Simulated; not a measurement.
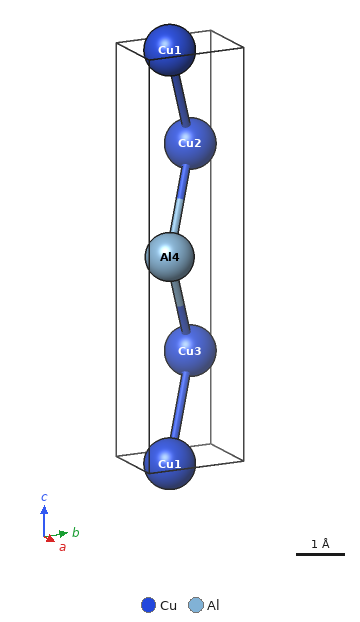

The input geometry of run A (ball-and-stick view of the cell of the calculation, seen slightly off an axis; atoms are numbered from 1 in the order of the input).

## What a change does: single-point calculation on AlCu3

System: AlCu3 (P-6m2, 4 atoms in the cell).
Method of run A: DFT PBE, scalar-relativistic, plane waves, PAW, no spin polarisation.

The structure was made by swapping elements on the sites of another compound; it need not be a known phase. Text and figures count atoms from 1; the logs count them from 0 in places.

**Input file, run A**
```yaml
crystal:
  lattice:
    - [2.8104001816, 0.0, 0.0]
    - [-1.4052000908, 2.4338779521, 0.0]
    - [0.0, 0.0, 8.8571803467]
  atoms:
    - { symbol: Cu, position: [0.66666667, 0.33333333, 0.0] }
    - { symbol: Cu, position: [0.33333333, 0.66666667, 0.750594] }
    - { symbol: Cu, position: [0.33333333, 0.66666667, 0.249406] }
    - { symbol: Al, position: [0.66666667, 0.33333333, 0.5] }
basis:
  ecutwfc: 420
kpoints:
  mp_grid: { grid: [18, 18, 6] }
hamiltonian:
  xc: pbe
scf:
  occupations: { method: gaussian, width: 0.1 }
output:
  forces: true
  stress: true
  eigenvalues: true
```

Command:
```bash
dft run input.yaml --threads 1 --pin off --max-ram 1331MiB --backend cpu --events-out ev --progress --plain --runs-dir out
```

Hardware: 1 thread of an x86-64 CPU, shared host.

**Output, shortened to warnings, some set-up lines, iterations and results (run A)**
```
Basis set: ecut = 420 eV, 1181 PW (Γ), exchange–correlation on 40×40×120 points (8 copies of the dense FFT grid, shifted against one another)
Symmetry: 12 space group operations
k-points: 148 of 1944 (time reversal used)
Initial density: superposition of atomic densities (neutral atoms: chi_scale 0, normalization atom), corrected by the library's trained network
[...]
SCF iter   1: F=—  HF=-20412.762500 eV  |F-HF|=—  |Δ(HF+E_count)|=         —  Δρ=1.27e-3  dr2=1.47e-3  ethr=1.77e-3  ⟨swp⟩=5.7  Hψ=19094  notcnv=0  defer=8
SCF iter   2: F=—  HF=-20412.762879 eV  |F-HF|=—  |Δ(HF+E_count)|=   3.79e-4  Δρ=7.68e-4  dr2=5.90e-4  ethr=2.45e-6  ⟨swp⟩=2.0  Hψ=8724  notcnv=0  defer=16
SCF iter   3: F=—  HF=-20412.762946 eV  |F-HF|=—  |Δ(HF+E_count)|=   6.75e-5  Δρ=2.77e-4  dr2=9.46e-5  ethr=9.83e-7  ⟨swp⟩=1.2  Hψ=5180  notcnv=0  defer=16
SCF iter   4: F=—  HF=-20412.762927 eV  |F-HF|=—  |Δ(HF+E_count)|=   1.95e-5  Δρ=1.04e-4  dr2=3.24e-5  ethr=1.58e-7  ⟨swp⟩=2.5  Hψ=7558  notcnv=0  defer=16
SCF iter   5: F=—  HF=-20412.762924 eV  |F-HF|=—  |Δ(HF+E_count)|=   3.11e-6  Δρ=5.95e-5  dr2=5.23e-6  ethr=5.40e-8  ⟨swp⟩=1.1  Hψ=5152  notcnv=0  defer=16
SCF iter   6: F=—  HF=-20412.762924 eV  |F-HF|=—  |Δ(HF+E_count)|=   2.04e-8  Δρ=1.62e-5  dr2=4.15e-7  ethr=8.72e-9  ⟨swp⟩=1.2  Hψ=5215  notcnv=0  defer=16
SCF iter   7: F=—  HF=-20412.762924 eV  |F-HF|=—  |Δ(HF+E_count)|=   1.21e-8  Δρ=1.46e-5  dr2=1.16e-7  ethr=1.67e-10  ⟨swp⟩=7.1  Hψ=20613  notcnv=0
SCF iter   8: F=-20412.762924 eV  HF=-20412.762924 eV  |F-HF|=1.29e-8  |Δ(HF+E_count)|=   1.79e-8  Δρ=4.34e-6  dr2=1.32e-8  ethr=1.67e-10  ⟨swp⟩=4.0  Hψ=16871  notcnv=0
SCF 1 converged in 8 iterations: F = -20412.762924 eV  dr2 = 1.32e-8
SCF converged after 8 iterations
Free energy (F): -20412.762924 eV
Harris-Foulkes:  -20412.762924 eV  (|F-HF|=1.29e-8)
Internal energy: -20412.756670 eV  (E = F + TS)
E sigma→0 (E₀):  -20412.759797 eV
Entropy (-TS):   -0.006253 eV (-1.563 meV/atom)
Fermi energy:    11.374348 eV
--- Per-component energies (eV) ---
  E_band       = -1347.112730
  E_kinetic    = 915.583452
  E_local      = -17254.501423  (includes V_loc(G=0)·N_el)
  E_nonlocal   = 1188.034046
  E_hartree    = 7773.925179
  E_xc         = -303.215333
  E_vxc        = -368.603708  (∫ρ·V_xc dr)
  E_paw        = -5464.604483  (= ΣΔE_a)
  E_vpaw       = -1375.483952  (= ΣTr[D̂ρ^β])
  E_aug_tail   = 0.000975  (compensation charges beyond the density's cutoff)
  E_ewald      = -7267.979082
  E_smearing   = -0.006253  (= −TS)
  E_closure    = -0.000000  (closes the sum)
  Σ components = -20412.762924   (vs F -20412.762924, Δ=0.00e0)
--- Forces (eV/Å), atoms counted from 1 ---
  atom   1  Cu     0.00000000    -0.00000000     0.00000000
  atom   2  Cu     0.00000000    -0.00000000    -0.01696452
  atom   3  Cu     0.00000000    -0.00000000     0.01696452
  atom   4  Al    -0.00000000     0.00000000     0.00000000
  max |Σ_I F_I| component: 1.02e-16 eV/Å
--- Stress (GPa, compression-positive) ---
      -13.030405      -0.000000      -0.000000
       -0.000000     -13.030405      -0.000000
       -0.000000      -0.000000     -15.685988
  P = ⅓ Tr σ = -13.9156 GPa (-139.156 kbar)
```

The input of run B differs as follows (lines with − go, lines with + come):
```diff
-  mp_grid: { grid: [18, 18, 6] }
+  mp_grid: { grid: [9, 9, 2] }
```

How does run B compare with run A?

The free energy of run B is 6.6 meV per atom higher, which measures how much it depends on this numerical setting. The pressure goes from −13.92 to −13.72 GPa. The SCF takes 7 iterations against 8. The irreducible k-points go from 148 to 24.

**Output, shortened to warnings, some set-up lines, iterations and results (run B)**
```
Basis set: ecut = 420 eV, 1181 PW (Γ), exchange–correlation on 40×40×120 points (8 copies of the dense FFT grid, shifted against one another)
Symmetry: 12 space group operations
k-points: 24 of 162 (time reversal used)
Initial density: superposition of atomic densities (neutral atoms: chi_scale 0, normalization atom), corrected by the library's trained network
[...]
SCF iter   1: F=—  HF=-20412.736582 eV  |F-HF|=—  |Δ(HF+E_count)|=         —  Δρ=1.72e-3  dr2=1.87e-3  ethr=1.77e-3  ⟨swp⟩=5.7  Hψ=3111  notcnv=0
SCF iter   2: F=—  HF=-20412.736706 eV  |F-HF|=—  |Δ(HF+E_count)|=   1.23e-4  Δρ=1.11e-3  dr2=1.06e-3  ethr=3.12e-6  ⟨swp⟩=1.9  Hψ=1399  notcnv=0  defer=1
SCF iter   3: F=—  HF=-20412.736585 eV  |F-HF|=—  |Δ(HF+E_count)|=   1.21e-4  Δρ=4.01e-4  dr2=1.07e-4  ethr=1.77e-6  ⟨swp⟩=2.0  Hψ=1032  notcnv=0  defer=2
SCF iter   4: F=—  HF=-20412.736556 eV  |F-HF|=—  |Δ(HF+E_count)|=   2.92e-5  Δρ=2.16e-4  dr2=3.03e-5  ethr=1.79e-7  ⟨swp⟩=2.0  Hψ=1247  notcnv=0  defer=2
SCF iter   5: F=—  HF=-20412.736545 eV  |F-HF|=—  |Δ(HF+E_count)|=   1.04e-5  Δρ=4.80e-5  dr2=2.37e-6  ethr=5.05e-8  ⟨swp⟩=2.2  Hψ=1187  notcnv=0  defer=2
SCF iter   6: F=—  HF=-20412.736545 eV  |F-HF|=—  |Δ(HF+E_count)|=   3.08e-7  Δρ=1.28e-5  dr2=1.10e-7  ethr=3.96e-9  ⟨swp⟩=2.0  Hψ=1147  notcnv=0  defer=2
SCF iter   7: F=-20412.736545 eV  HF=-20412.736545 eV  |F-HF|=5.96e-8  |Δ(HF+E_count)|=   6.98e-9  Δρ=1.03e-5  dr2=7.01e-8  ethr=1.67e-10  ⟨swp⟩=7.0  Hψ=3142  notcnv=0
SCF 1 converged in 7 iterations: F = -20412.736545 eV  dr2 = 7.01e-8
SCF converged after 7 iterations
Free energy (F): -20412.736545 eV
Harris-Foulkes:  -20412.736545 eV  (|F-HF|=5.96e-8)
Internal energy: -20412.728541 eV  (E = F + TS)
E sigma→0 (E₀):  -20412.732543 eV
Entropy (-TS):   -0.008004 eV (-2.001 meV/atom)
Fermi energy:    11.423275 eV
--- Per-component energies (eV) ---
  E_band       = -1347.329200
  E_kinetic    = 915.710600
  E_local      = -17254.621729  (includes V_loc(G=0)·N_el)
  E_nonlocal   = 1188.328349
  E_hartree    = 7773.887888
  E_xc         = -303.203281
  E_vxc        = -368.585767  (∫ρ·V_xc dr)
  E_paw        = -5464.852262  (= ΣΔE_a)
  E_vpaw       = -1375.936728  (= ΣTr[D̂ρ^β])
  E_aug_tail   = 0.000975  (compensation charges beyond the density's cutoff)
  E_ewald      = -7267.979082
  E_smearing   = -0.008004  (= −TS)
  E_closure    = -0.000000  (closes the sum)
  Σ components = -20412.736545   (vs F -20412.736545, Δ=0.00e0)
--- Forces (eV/Å), atoms counted from 1 ---
  atom   1  Cu     0.00000000    -0.00000000     0.00000000
  atom   2  Cu     0.00000000    -0.00000000     0.02116774
  atom   3  Cu     0.00000000    -0.00000000    -0.02116774
  atom   4  Al    -0.00000000     0.00000000     0.00000000
  max |Σ_I F_I| component: 6.48e-17 eV/Å
--- Stress (GPa, compression-positive) ---
      -12.723397      -0.000000      -0.000000
       -0.000000     -12.723397      -0.000000
       -0.000000      -0.000000     -15.713685
  P = ⅓ Tr σ = -13.7202 GPa (-137.202 kbar)
```

**The two runs side by side**

| quantity | run A | run B |
| --- | --- | --- |
| outcome | converged | converged |
| free energy per atom (eV) | −5103.1907 | −5103.1841 |
| energy per atom, smearing taken to zero (eV) | −5103.1899 | −5103.1831 |
| gap on the mesh (eV) | 0.00 | 0.00 |
| pressure (GPa) | −13.92 | −13.72 |
| largest force (eV/Å) | 0.017 | 0.021 |
| SCF iterations | 8 | 7 |
| irreducible k-points | 148 | 24 |
| plane waves at Γ | 1181 | 1181 |
| wall time (shared host) | 40 s | 6.1 s |

For run A: The cell is under a tension of 13.9 GPa at this level, so it is not at its equilibrium volume. For run B: The cell is under a tension of 13.7 GPa at this level, so it is not at its equilibrium volume.
